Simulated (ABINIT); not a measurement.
# Geometry relaxation, with input and output: TiRu (part 1 of 2)

- system: TiRu (2 atoms in the cell)
- method: Kohn-Sham DFT of a periodic cell, PBE, SPMS NC PBE v1.0, no spin polarisation (ABINIT 10.8.3)

The structure derives from an entry of the Crystallography Open Database.

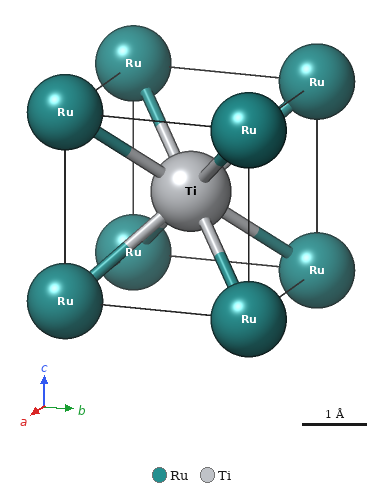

*The input geometry (ball-and-stick view of the cell of the calculation, seen slightly off an axis).*

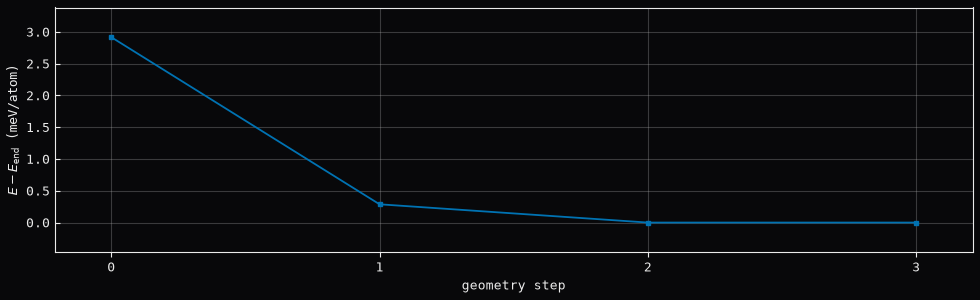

*Progress of the relaxation, step by step (steps are counted from 0).*

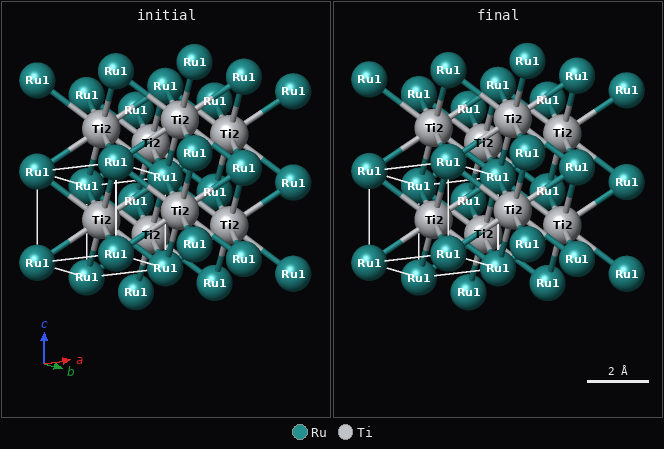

*Before (left) and after (right) the relaxation, at one scale (ball-and-stick view of the cell of the calculation, repeated 2 × 2 × 2, seen at an oblique angle).*

Over 3 geometry steps the energy falls by 2.9 meV per atom. All forces vanish by symmetry, so only the cell relaxes. The atoms keep their places relative to the cell (all moves are under 0.005 Å). The drawn cell changes as follows: a = b = c 3.067 → 3.084 Å (+0.6 %); the volume changes by +1.7 %. Among the contacts that change: Ru1–Ti2 2.656 → 2.671 Å. The space group stays Pm-3m (No. 221). (Atoms are counted from 1 in the order of the input.)

These pictures come from the run below.

Input:
```
# Pseudopotentials
pp_dirpath "./"
pseudos "44_Ru_16_2.3_2.5_pbe_n_v1.0.psp8, 22_Ti_12_2.0_2.8_pbe_n_v1.0.psp8"

# Structure
acell 5.7957900242 5.7957900242 5.7957900242
rprim
     1.0000000000     0.0000000000     0.0000000000
     0.0000000000     1.0000000000     0.0000000000
     0.0000000000     0.0000000000     1.0000000000
ntypat 2
znucl 44 22
natom 2
typat 1 2
chkprim 0
chksymtnons 0
tolsym 1.0e-6
xred
            0.0            0.0            0.0
            1/2            1/2            1/2

# Plane-wave basis
ecut 30.0
ecutsm 0.5

# k points
kptopt 1
ngkpt 7 7 7
nshiftk 1
shiftk 0.0 0.0 0.0

# Exchange and correlation
ixc 11

# Bands and occupations
nband 18
occopt 3
tsmear 0.00183747

# SCF cycle
nstep 80
tolvrs 1.0e-12

# Output
iomode 3
prteig 0
prtebands 0
prtwf 0
prtden 0

# Relaxation
ionmov 2
optcell 2
ntime 50
tolmxf 2.0e-5
dilatmx 1.08
```

Command:
```bash
abinit run.abi > log 2>&1
```

The program's output:
```
.Version 10.8.3 of ABINIT
 Symmetries : space group Pm -3 m (#221); Bravais cP (primitive cubic)
================================================================================
 Values of the parameters that define the memory need of the present run
     intxc =       0    ionmov =       2      iscf =       7    lmnmax =       6
     lnmax =       6     mgfft =      32  mpssoang =       3    mqgrid =    3001
     natom =       2  nloc_mem =       1    nspden =       1   nspinor =       1
    nsppol =       1      nsym =      48    n1xccc =    2501    ntypat =       2
    occopt =       3   xclevel =       2
       mpw =        1945          nfft =       32768          nkpt =          20
================================================================================
================================================================================

--------------------------------------------------------------------------------
------------- Echo of variables that govern the present computation ------------
--------------------------------------------------------------------------------
 -outvars: echo values of preprocessed input variables --------
            acell      5.7957900242E+00  5.7957900242E+00  5.7957900242E+00 Bohr
              amu      1.01070000E+02  4.78800000E+01
          chkprim           0
      chksymtnons           0
          dilatmx      1.08000000E+00
             ecut      3.00000000E+01 Hartree
           ecutsm      5.00000000E-01 Hartree
           ionmov           2
              ixc          11
         kptrlatt        7    0    0      0    7    0      0    0    7
          kptrlen      4.05705302E+01
            natom           2
            nband          18
            ngfft          32      32      32
             nkpt          20
            nstep          80
             nsym          48
            ntime          50
           ntypat           2
           occopt           3
          optcell           2
           prtden           0
        prtebands           0
           prteig           0
            prtwf           0
          spgroup         221
           tolmxf      2.00000000E-05
           tolsym      1.00000000E-06
           tolvrs      1.00000000E-12
           tsmear      1.83747000E-03 Hartree
            typat      1  2
           xangst      0.0000000000E+00  0.0000000000E+00  0.0000000000E+00
                       1.5334999990E+00  1.5334999990E+00  1.5334999990E+00
            xcart      0.0000000000E+00  0.0000000000E+00  0.0000000000E+00
                       2.8978950121E+00  2.8978950121E+00  2.8978950121E+00
             xred      0.0000000000E+00  0.0000000000E+00  0.0000000000E+00
                       5.0000000000E-01  5.0000000000E-01  5.0000000000E-01
            znucl       44.00000   22.00000

================================================================================

 chkinp: Checking input parameters for consistency.

================================================================================
== DATASET  1 ==================================================================

--- !DatasetInfo
iteration_state: {dtset: 1, }
dimensions: {natom: 2, nkpt: 20, mband: 18, nsppol: 1, nspinor: 1, nspden: 1, mpw: 1945, }
cutoff_energies: {ecut:  30.0, pawecutdg:  -1.0, }
electrons: {nelect:   2.80000000E+01, charge:   0.00000000E+00, occopt:   3.00000000E+00, tsmear:   1.83747000E-03, }
meta: {optdriver: 0, ionmov: 2, optcell: 2, iscf: 7, paral_kgb: 0, }
...

 Exchange-correlation functional for the present dataset will be:
  GGA: Perdew-Burke-Ernzerhof functional - ixc=11
  J.P.Perdew, K.Burke, M.Ernzerhof, PRL 77, 3865 (1996)

 Real(R)+Recip(G) space primitive vectors, cartesian coordinates (Bohr,Bohr^-1):
 R(1)=  5.7957900  0.0000000  0.0000000  G(1)=  0.1725390  0.0000000  0.0000000
 R(2)=  0.0000000  5.7957900  0.0000000  G(2)=  0.0000000  0.1725390  0.0000000
 R(3)=  0.0000000  0.0000000  5.7957900  G(3)=  0.0000000  0.0000000  0.1725390
 Unit cell volume ucvol=  1.9468744E+02 bohr^3
 Angles (23,13,12)=  9.00000000E+01  9.00000000E+01  9.00000000E+01 degrees

 getcut: wavevector=  0.0000  0.0000  0.0000  ngfft=  32  32  32
         ecut(hartree)=     34.992   => boxcut(ratio)=   2.07342

--- Pseudopotential description ------------------------------------------------
- pspini: atom type   1  psp file is ./44_Ru_16_2.3_2.5_pbe_n_v1.0.psp8
  44.00000  16.00000    210704                znucl, zion, pspdat
    8   11    2    4       600   0.00000      pspcod,pspxc,lmax,lloc,mmax,r2well
    5.99000000000000    7.00000000000000    0.00000000000000   rchrg,fchrg,qchrg
     nproj     2     2     2
     extension_switch     1

- pspini: atom type   2  psp file is ./22_Ti_12_2.0_2.8_pbe_n_v1.0.psp8
  22.00000  12.00000    220318                znucl, zion, pspdat
    8   11    2    4       600   0.00000      pspcod,pspxc,lmax,lloc,mmax,r2well
    5.99000000000000    2.50000000000000    0.00000000000000   rchrg,fchrg,qchrg
     nproj     2     2     2
     extension_switch     1

   1.28260322E+03                                ecore*ucvol(ha*bohr**3)
--------------------------------------------------------------------------------

================================================================================

=== [ionmov= 2] Broyden-Fletcher-Goldfarb-Shanno method (forces)
================================================================================

--- Iteration: ( 1/50) Internal Cycle: (1/1)
--------------------------------------------------------------------------------

---SELF-CONSISTENT-FIELD CONVERGENCE--------------------------------------------

--- !BeginCycle
iteration_state: {dtset: 1, itime: 1, icycle: 1, }
solver: {iscf: 7, nstep: 80, nline: 4, wfoptalg: 0, }
tolerances: {tolvrs: 1.00E-12, }
...

     iter   Etot(hartree)      deltaE(h)  residm     vres2
 ETOT  1  -159.35805317974    -1.594E+02 1.674E-01 4.047E+02
 ETOT  2  -158.49504367363     8.630E-01 2.443E-02 3.778E+03
 ETOT  3  -159.54859543470    -1.054E+00 6.572E-03 1.624E+01
 ETOT  4  -159.55529503851    -6.700E-03 1.962E-03 3.055E+00
 ETOT  5  -159.55616622326    -8.712E-04 8.042E-04 4.834E-02
 ETOT  6  -159.55618500658    -1.878E-05 1.130E-03 2.880E-04
 ETOT  7  -159.55618566634    -6.598E-07 3.404E-04 8.518E-05
 ETOT  8  -159.55618577470    -1.084E-07 5.679E-04 3.999E-07
 ETOT  9  -159.55618579053    -1.582E-08 5.948E-04 1.420E-06
 ETOT 10  -159.55618579449    -3.968E-09 1.060E-03 2.162E-09
 ETOT 11  -159.55618579534    -8.435E-10 9.521E-04 1.386E-08
 ETOT 12  -159.55618579555    -2.129E-10 1.444E-03 1.082E-10
 ETOT 13  -159.55618579560    -5.443E-11 1.009E-03 4.678E-10
 ETOT 14  -159.55618579561    -8.242E-12 1.293E-03 3.329E-12
 ETOT 15  -159.55618579562    -7.589E-12 7.250E-04 6.321E-11
 ETOT 16  -159.55618579562     2.103E-12 8.159E-04 1.021E-12
 ETOT 17  -159.55618579562    -4.405E-12 4.027E-04 7.200E-12
 ETOT 18  -159.55618579562    -6.821E-13 4.179E-04 1.446E-12
 ETOT 19  -159.55618579562     9.095E-13 1.952E-04 9.993E-13

 At SCF step   19       vres2   =  9.99E-13 < tolvrs=  1.00E-12 =>converged.

 Cartesian components of stress tensor (hartree/bohr^3)
  sigma(1 1)= -1.30001617E-04  sigma(3 2)=  0.00000000E+00
  sigma(2 2)= -1.30001617E-04  sigma(3 1)=  0.00000000E+00
  sigma(3 3)= -1.30001617E-04  sigma(2 1)=  0.00000000E+00

--- !ResultsGS
iteration_state: {dtset: 1, itime: 1, icycle: 1, }
comment   : Summary of ground state results
lattice_vectors:
- [  5.7957900,   0.0000000,   0.0000000, ]
- [  0.0000000,   5.7957900,   0.0000000, ]
- [  0.0000000,   0.0000000,   5.7957900, ]
lattice_lengths: [   5.79579,    5.79579,    5.79579, ]
lattice_angles: [ 90.000,  90.000,  90.000, ] # degrees, (23, 13, 12)
lattice_volume:   1.9468744E+02
convergence: {deltae:  9.095E-13, res2:  9.993E-13, residm:  1.952E-04, diffor: null, }
etotal    :  -1.59556186E+02
entropy   :   0.00000000E+00
fermie    :   4.81473768E-01
cartesian_stress_tensor: # hartree/bohr^3
- [ -1.30001617E-04,   0.00000000E+00,   0.00000000E+00, ]
- [  0.00000000E+00,  -1.30001617E-04,   0.00000000E+00, ]
- [  0.00000000E+00,   0.00000000E+00,  -1.30001617E-04, ]
pressure_GPa:   3.8248E+00
xred      :
- [  0.0000E+00,   0.0000E+00,   0.0000E+00, Ru]
- [  5.0000E-01,   5.0000E-01,   5.0000E-01, Ti]
cartesian_forces: # hartree/bohr
- [ -0.00000000E+00,  -0.00000000E+00,  -0.00000000E+00, ]
- [ -0.00000000E+00,  -0.00000000E+00,  -0.00000000E+00, ]
force_length_stats: {min:   0.00000000E+00, max:   0.00000000E+00, mean:   0.00000000E+00, }
...

 Integrated electronic density in atomic spheres:
 ------------------------------------------------
 Atom  Sphere_radius  Integrated_density
    1        2.00000         12.88181902
    2        2.00000          9.48292084

---OUTPUT-----------------------------------------------------------------------

 Cartesian coordinates (xcart) [bohr]
  0.00000000000000E+00  0.00000000000000E+00  0.00000000000000E+00
  2.89789501210000E+00  2.89789501210000E+00  2.89789501210000E+00
 Reduced coordinates (xred)
  0.00000000000000E+00  0.00000000000000E+00  0.00000000000000E+00
  5.00000000000000E-01  5.00000000000000E-01  5.00000000000000E-01
 Cartesian forces (fcart) [Ha/bohr]; max,rms= 0.00000E+00 0.00000E+00 (free atoms)
 -0.00000000000000E+00 -0.00000000000000E+00 -0.00000000000000E+00
 -0.00000000000000E+00 -0.00000000000000E+00 -0.00000000000000E+00
 Gradient of E wrt nuclear positions in reduced coordinates (gred)
  0.00000000000000E+00  0.00000000000000E+00  0.00000000000000E+00
  0.00000000000000E+00  0.00000000000000E+00  0.00000000000000E+00
 Scale of Primitive Cell (acell) [bohr]
  5.79579002420000E+00  5.79579002420000E+00  5.79579002420000E+00
 Real space primitive translations (rprimd) [bohr]
  5.79579002420000E+00  0.00000000000000E+00  0.00000000000000E+00
  0.00000000000000E+00  5.79579002420000E+00  0.00000000000000E+00
  0.00000000000000E+00  0.00000000000000E+00  5.79579002420000E+00
 Unitary Cell Volume (ucvol) [Bohr^3]=  1.94687437563441E+02
 Angles (23,13,12)= [degrees]
  9.00000000000000E+01  9.00000000000000E+01  9.00000000000000E+01
 Lengths [Bohr]
  5.79579002420000E+00  5.79579002420000E+00  5.79579002420000E+00
 Stress tensor in cartesian coordinates (strten) [Ha/bohr^3]
 -1.30001616955061E-04  0.00000000000000E+00  0.00000000000000E+00
  0.00000000000000E+00 -1.30001616955075E-04  0.00000000000000E+00
  0.00000000000000E+00  0.00000000000000E+00 -1.30001616955082E-04
 Total energy (etotal) [Ha]= -1.59556185795623E+02

--- Iteration: ( 2/50) Internal Cycle: (1/1)
--------------------------------------------------------------------------------

---SELF-CONSISTENT-FIELD CONVERGENCE--------------------------------------------

--- !BeginCycle
iteration_state: {dtset: 1, itime: 2, icycle: 1, }
solver: {iscf: 7, nstep: 80, nline: 4, wfoptalg: 0, }
tolerances: {tolvrs: 1.00E-12, }
...

     iter   Etot(hartree)      deltaE(h)  residm     vres2
 ETOT  1  -159.54872843319    -1.595E+02 8.484E-05 2.374E+01
 ETOT  2  -159.45913327677     8.960E-02 1.928E-04 3.361E+02
 ETOT  3  -159.55511541384    -9.598E-02 6.644E-04 3.961E+00
 ETOT  4  -159.55637164650    -1.256E-03 2.132E-05 1.469E-02
 ETOT  5  -159.55637844512    -6.799E-06 1.421E-05 2.041E-03
 ETOT  6  -159.55637910442    -6.593E-07 1.009E-05 3.676E-05
 ETOT  7  -159.55637912228    -1.786E-08 8.970E-06 5.366E-07
 ETOT  8  -159.55637912322    -9.404E-10 8.509E-06 4.466E-08
 ETOT  9  -159.55637912332    -1.011E-10 8.245E-06 2.820E-10
 ETOT 10  -159.55637912334    -1.421E-11 7.740E-06 1.155E-10
 ETOT 11  -159.55637912334     7.390E-13 7.800E-06 6.159E-12
 ETOT 12  -159.55637912334    -2.757E-12 7.218E-06 6.312E-13

 At SCF step   12       vres2   =  6.31E-13 < tolvrs=  1.00E-12 =>converged.

 Cartesian components of stress tensor (hartree/bohr^3)
  sigma(1 1)= -3.99742745E-05  sigma(3 2)=  0.00000000E+00
  sigma(2 2)= -3.99742745E-05  sigma(3 1)=  0.00000000E+00
  sigma(3 3)= -3.99742745E-05  sigma(2 1)=  0.00000000E+00
```

Cost: the PBE cell relaxation behind this (2 atoms in its input) needed 92 s of wall time on one thread of Arm Neoverse V1. The host was shared, so the time is rough.
